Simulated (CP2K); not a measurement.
## A series of single points on TiCl2

System: TiCl2 (P-3m1, 3 atoms in the cell).
Method: Kohn-Sham DFT of a periodic cell, PBE, GTH-PBE with UZH-TZVP basis, no spin polarisation (CP2K 2026.2).

The 6 runs differ only in the geometry, by an even scaling of the cell at fixed fractional positions. The structure derives from an entry of the Crystallography Open Database.

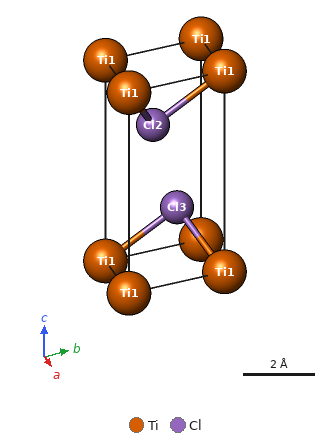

Figure 1. The structure of run 4 (ball-and-stick view of the cell of the calculation, seen slightly off an axis; atoms are numbered from 1 in the order of the input).

## Input of run 4
```
&GLOBAL
  PROJECT ticl2_eos
  RUN_TYPE ENERGY_FORCE
  PRINT_LEVEL LOW
&END GLOBAL
&FORCE_EVAL
  METHOD QS
  STRESS_TENSOR ANALYTICAL
  &DFT
    BASIS_SET_FILE_NAME BASIS_MOLOPT_UZH
    POTENTIAL_FILE_NAME POTENTIAL_UZH
    WFN_RESTART_FILE_NAME previous-RESTART.kp
    &MGRID
      CUTOFF 450
      REL_CUTOFF 60
      NGRIDS 5
    &END MGRID
    &QS
      METHOD GPW
      EPS_DEFAULT 1.0E-10
    &END QS
    &KPOINTS
      SCHEME MONKHORST-PACK 9 9 5
      GAMMA_CENTERED T
      SYMMETRY T
      SYMMETRY_BACKEND SPGLIB
    &END KPOINTS
    &SCF
      SCF_GUESS RESTART
      EPS_SCF 1.0E-6
      MAX_SCF 100
      ADDED_MOS 15
      CHOLESKY OFF
      EPS_EIGVAL 1.0E-7
      &DIAGONALIZATION ON
        ALGORITHM STANDARD
      &END DIAGONALIZATION
      &MIXING ON
        METHOD BROYDEN_MIXING
        ALPHA 0.4
        BETA 1.5
        NBUFFER 8
      &END MIXING
      &SMEAR ON
        METHOD FERMI_DIRAC
        ELECTRONIC_TEMPERATURE [K] 580.226
      &END SMEAR
    &END SCF
    &XC
      &XC_FUNCTIONAL
        &GGA_X_PBE
        &END GGA_X_PBE
        &GGA_C_PBE
        &END GGA_C_PBE
      &END XC_FUNCTIONAL
    &END XC
    &PRINT
      &KPOINTS ON
      &END KPOINTS
      &MULLIKEN ON
        &EACH
          QS_SCF 0
          GEO_OPT 0
          CELL_OPT 0
          MD 0
        &END EACH
        ADD_LAST NUMERIC
      &END MULLIKEN
      &MO ON
        ENERGIES T
        OCCUPATION_NUMBERS T
        &EACH
          QS_SCF 0
          GEO_OPT 0
          CELL_OPT 0
          MD 0
        &END EACH
        ADD_LAST NUMERIC
      &END MO
    &END PRINT
  &END DFT
  &SUBSYS
    &CELL
      A 3.5845834687 0.0000000000 0.0000000000
      B -1.7922917344 3.1043403459 0.0000000000
      C 0.0000000000 0.0000000000 5.9139084187
      PERIODIC XYZ
    &END CELL
    &COORD
      Ti  0.0000000000 0.0000000000 0.0000000000
      Cl  1.7922917345 1.0347801152 4.4354313140
      Cl  -0.0000000002 2.0695602307 1.4784771047
    &END COORD
    &KIND Ti
      BASIS_SET TZVP-MOLOPT-PBE-GTH-q12
      POTENTIAL GTH-PBE-q12
    &END KIND
    &KIND Cl
      BASIS_SET TZVP-MOLOPT-PBE-GTH-q7
      POTENTIAL GTH-PBE-q7
    &END KIND
    &PRINT
      &ATOMIC_COORDINATES ON
      &END ATOMIC_COORDINATES
      &CELL ON
      &END CELL
    &END PRINT
  &END SUBSYS
  &PRINT
    &FORCES ON
    &END FORCES
    &STRESS_TENSOR ON
    &END STRESS_TENSOR
  &END PRINT
&END FORCE_EVAL
```

Command:
```bash
OMP_NUM_THREADS=1 cp2k.psmp -i ticl2_eos.inp -o ticl2_eos.out
```

Lattice vectors (Å) and fractional positions of run 4:
```
   3.584583    0.000000    0.000000
  -1.792292    3.104340    0.000000
   0.000000    0.000000    5.913908
Ti  0.000000  0.000000  0.000000
Cl  0.666667  0.333333  0.750000
Cl  0.333333  0.666667  0.250000
```

Run 2 differs from it as follows:
```diff
-      A 3.5845834687 0.0000000000 0.0000000000
-      B -1.7922917344 3.1043403459 0.0000000000
-      C 0.0000000000 0.0000000000 5.9139084187
+      A 3.5128724787 0.0000000000 0.0000000000
+      B -1.7564362393 3.0422368068 0.0000000000
+      C 0.0000000000 0.0000000000 5.7955983747
-      Cl  1.7922917345 1.0347801152 4.4354313140
-      Cl  -0.0000000002 2.0695602307 1.4784771047
+      Cl  1.7564362395 1.0140789355 4.3466987810
+      Cl  -0.0000000001 2.0281578713 1.4488995937
```

## Results, with one run withheld

```tsv
run	volume per atom (Å³)	free energy per atom, from the lowest run given (meV)	pressure (GPa)
1	20.216	0.00	0.43
2	20.646	?	?
3	21.076	5.03	−2.20
4	21.936	22.66	−4.28
5	22.366	35.31	−5.14
6	22.796	50.30	−5.91
```

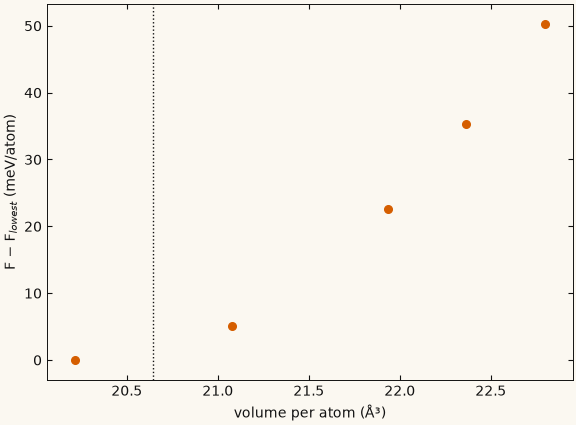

Figure 2. Free energy per atom of the runs given; the dotted line marks run 2.

What should run 2 give?

A cubic polynomial in V^(−2/3) (the Birch–Murnaghan form), fitted to the 5 runs given, misses them by at most 0.03 meV per atom. With x = V^(−2/3) − 0.12876 Å⁻², it reads F = 15.407 − 5704.7 x + 5.1973e+05 x² + 5.2713e+05 x³ (meV per atom). At run 2 it gives 0.77 meV per atom, and the run itself gives 0.75. The slope of the fit gives a pressure −dF/dV of −0.96 GPa there, and the run prints −0.96 GPa. The fit has its minimum at 20.340 Å³ per atom, where V d²F/dV² gives 66.6 GPa. Cell shape and fractional positions are held, so this is the stiffness under even scaling; the relaxed bulk modulus wasn't computed and can be far lower in a crystal of layers, chains or molecules like this one.

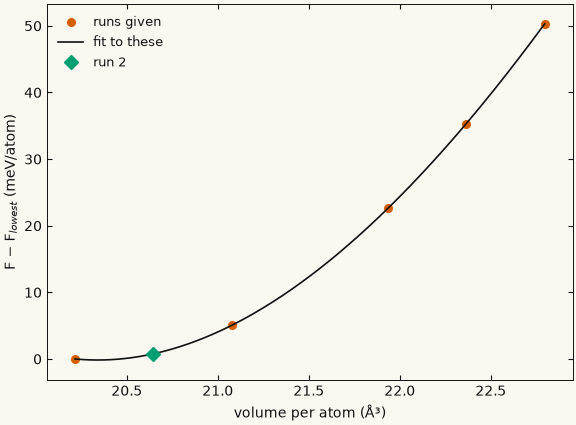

Figure 3. The fit and the withheld run.

## Some lines of the output (run 2)
```
[...]
 CELL| Volume [angstrom^3]:                                            61.937502
 CELL_REF| Volume [angstrom^3]:                                        61.937502
                        Smear method:                                FERMI_DIRAC
  Step     Update method      Time    Convergence         Total energy    Change
  Fermi energy:                                                 0.25250770673982
  Total energy:                                               -88.15056915698666
  Total energy (extrapolated to T->0):                        -88.15002292337196
 MO| E(Fermi):            0.252508 a.u.          6.871084 eV
```

Timing: 6 timed runs behind this (PBE single point; inputs of 3 atoms) took 24 to 29 s of wall time each (median 27 s), on one thread of Arm Neoverse V2. The hosts were shared with other jobs, which can slow a run.
